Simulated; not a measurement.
# Energy of Cu along a shift of atoms along one path

System: Cu (2 atoms in the cell).
Method: DFT r2SCAN, scalar-relativistic, plane waves, PAW, no spin polarisation.

The 7 runs differ only in the geometry, by a shift of atoms along one path in a fixed cell. The shift s is measured from run 4: Cu2 moves along the Cartesian direction (0.00, −1.00, 0.00), and Cu1 with it in fixed proportion. The structure derives from a Materials Project entry.

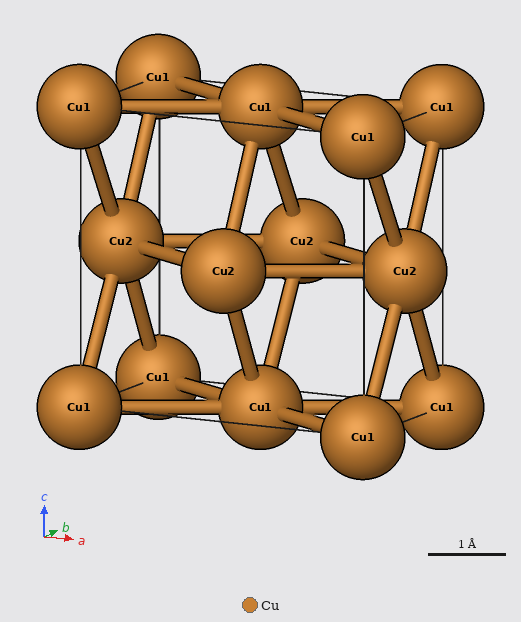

Figure 1. The structure of run 4 (ball-and-stick view of the cell 2 times as large as that of the calculation, set on its symmetry axes, seen slightly off an axis; atoms are numbered from 1 in the order of the input). An atom can appear more than once, as a periodic image.

### Input of run 4
```yaml
crystal:
  lattice:
    - [1.44279332, -1.44279332, -1.37608145]
    - [1.44279332, 1.44279332, -1.37608145]
    - [2.88558664, 0.0, 2.7521629]
  atoms:
    - { symbol: Cu, position: [-0.0155947492, 0.0155947492, 0.0] }
    - { symbol: Cu, position: [0.5155947492, 0.4844052508, 0.5] }
basis:
  ecutwfc: 500
kpoints:
  mp_grid: { grid: [20, 20, 12] }
hamiltonian:
  xc: r2scan
scf:
  occupations: { method: gaussian, width: 0.15 }
output:
  forces: true
  stress: true
  eigenvalues: true
```

Command:
```bash
dft run input.yaml --threads 2 --pin off --max-ram 5120MiB --backend cpu --events-out ev --progress --plain --runs-dir out
```

Lattice vectors (Å) and fractional positions of run 4:
```
   1.442793   -1.442793   -1.376081
   1.442793    1.442793   -1.376081
   2.885587    0.000000    2.752163
Cu -0.015595  0.015595 -0.000000
Cu  0.515595  0.484405  0.500000
```

Run 2 differs from it as follows:
```diff
-    - { symbol: Cu, position: [-0.0155947492, 0.0155947492, 0.0] }
-    - { symbol: Cu, position: [0.5155947492, 0.4844052508, 0.5] }
+    - { symbol: Cu, position: [0.020792999, -0.020792999, 0.0] }
+    - { symbol: Cu, position: [0.479207001, 0.520792999, 0.5] }
```

### Results, with one run withheld

```tsv
run	shift s of Cu2 (Å)	free energy per atom, from the lowest run given (meV)	pressure (GPa)	force along the path (eV/Å)
1	−0.1650	51.02	2.43	1.720
2	−0.1050	?	?	?
3	−0.0300	0.00	0.32	−0.217
4	0.0000	6.51	0.59	−0.651
5	0.0300	19.50	1.13	−1.081
6	0.0450	28.41	1.50	−1.294
7	0.0600	38.92	1.93	−1.508
```

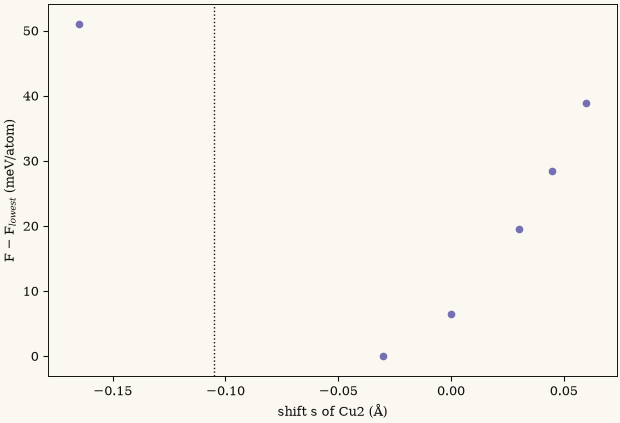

Figure 2. Free energy per atom of the runs given; the dotted line marks run 2.

Fit the runs given and predict run 2.

A cubic polynomial in the coordinate, fitted to the 6 runs given, misses them by at most 0.01 meV per atom. With x = s + 0.0100, it reads F = 3.6249 + 253.28 x + 3592.2 x² − 94.291 x³ (meV per atom). At run 2 it gives 12.06 meV per atom, and the run itself gives 12.20. The slope of the fit gives a force −dF/ds of 0.864 eV/Å along the path (summed over the atoms that move), and the printed forces give 0.866 eV/Å. The fit has its minimum at s = −0.0452 Å.

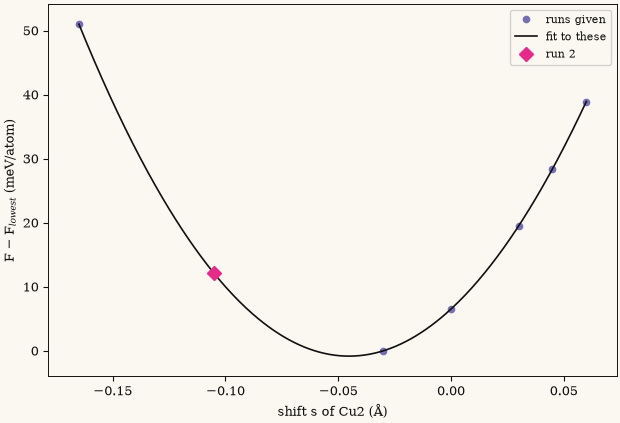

Figure 3. The fit and the withheld run.

### Output, shortened to warnings, some set-up lines, iterations and results (run 2)
```
Basis set: ecut = 500 eV, 599 PW (Γ), exchange–correlation on 72×72×120 points (64 copies of the dense FFT grid, shifted against one another)
Symmetry: 4 space group operations
k-points: 1272 of 4800
Initial density: superposition of atomic densities (neutral atoms: chi_scale 0, normalization atom), corrected by the library's trained network
[...]
SCF iter   1: F=—  HF=-13262.416835 eV  |F-HF|=—  |Δ(HF+E_count)|=         —  Δρ=3.96e-2  dr2=1.96e-1  dr2_τ=1.47e-3  ethr=1.77e-3  ⟨swp⟩=4.8  Hψ=105807  notcnv=0
SCF iter   2: F=—  HF=-13262.394749 eV  |F-HF|=—  |Δ(HF+E_count)|=   2.21e-2  Δρ=1.05e-2  dr2=8.55e-3  dr2_τ=2.30e-3  ethr=5.15e-4  ⟨swp⟩=2.0  Hψ=57158  notcnv=0  defer=184
SCF iter   3: F=—  HF=-13262.382446 eV  |F-HF|=—  |Δ(HF+E_count)|=   1.23e-2  Δρ=6.27e-3  dr2=5.95e-3  dr2_τ=4.80e-5  ethr=2.25e-5  ⟨swp⟩=2.0  Hψ=57939  notcnv=0  defer=184
SCF iter   4: F=—  HF=-13262.380664 eV  |F-HF|=—  |Δ(HF+E_count)|=   1.78e-3  Δρ=7.58e-4  dr2=3.45e-5  dr2_τ=3.99e-6  ethr=1.57e-5  ⟨swp⟩=2.1  Hψ=40057  notcnv=0  defer=184
SCF iter   5: F=—  HF=-13262.380762 eV  |F-HF|=—  |Δ(HF+E_count)|=   9.84e-5  Δρ=1.53e-4  dr2=9.32e-7  dr2_τ=1.04e-7  ethr=9.09e-8  ⟨swp⟩=2.0  Hψ=54504  notcnv=0  defer=184
SCF iter   6: F=—  HF=-13262.380770 eV  |F-HF|=—  |Δ(HF+E_count)|=   8.17e-6  Δρ=3.70e-5  dr2=9.20e-8  dr2_τ=4.44e-9  ethr=2.63e-10  ⟨swp⟩=7.0  Hψ=143307  notcnv=0
SCF iter   7: F=-13262.380770 eV  HF=-13262.380770 eV  |F-HF|=3.89e-10  |Δ(HF+E_count)|=   1.32e-7  Δρ=2.32e-6  dr2=7.50e-10  dr2_τ=2.24e-11  ethr=2.42e-10  ⟨swp⟩=5.0  …
SCF 1 converged in 7 iterations: F = -13262.380770 eV  dr2 = 7.50e-10
SCF converged after 7 iterations
Free energy (F): -13262.380770 eV
Harris-Foulkes:  -13262.380770 eV  (|F-HF|=3.89e-10)
Internal energy: -13262.373031 eV  (E = F + TS)
E sigma→0 (E₀):  -13262.376901 eV
Entropy (-TS):   -0.007739 eV (-3.870 meV/atom)
Fermi energy:    17.213030 eV
--- Per-component energies (eV) ---
  E_band       = -750.929617
  E_kinetic    = 600.066832
  E_local      = -8015.010612  (includes V_loc(G=0)·N_el)
  E_nonlocal   = 791.215740
  E_hartree    = 3543.676134
  E_xc         = -167.814996
  E_vxc        = -249.663001  (∫ρ·V_xc dr)
  E_paw        = -3356.588734  (= ΣΔE_a)
  E_vpaw       = -982.859805  (= ΣTr[D̂ρ^β])
  E_aug_tail   = 0.000301  (compensation charges beyond the density's cutoff)
  E_vtau       = 17.970841  (kinetic-family band-sum trace: ∫τ·v_τ [+ j·A + Jᵃ·Aᵃ] dr)
  E_ewald      = -6657.315480
  E_core_change = -0.602216  (= ΣΔE_core)
  E_smearing   = -0.007739  (= −TS)
  E_closure    = -0.000000  (closes the sum)
  Σ components = -13262.380770   (vs F -13262.380770, Δ=0.00e0)
--- Forces (eV/Å), atoms counted from 1 ---
  atom   1  Cu     0.00000000     0.43305006     0.00000000
  atom   2  Cu     0.00000000    -0.43305006     0.00000000
  max |Σ_I F_I| component: 5.55e-17 eV/Å
--- Stress (GPa, compression-positive) ---
        1.069140       0.000000       0.805805
        0.000000       0.454924       0.000000
        0.805805       0.000000       0.956161
  P = ⅓ Tr σ = 0.8267 GPa (8.267 kbar)
```

Time and hardware: 7 timed runs behind this (r2SCAN single point; inputs of 2 atoms) took 63 to 77 s of wall time each (median 71 s), on 2 threads of Intel Xeon at 2.5 GHz (Skylake/Cascade Lake). The hosts were shared, and the program was a development build.
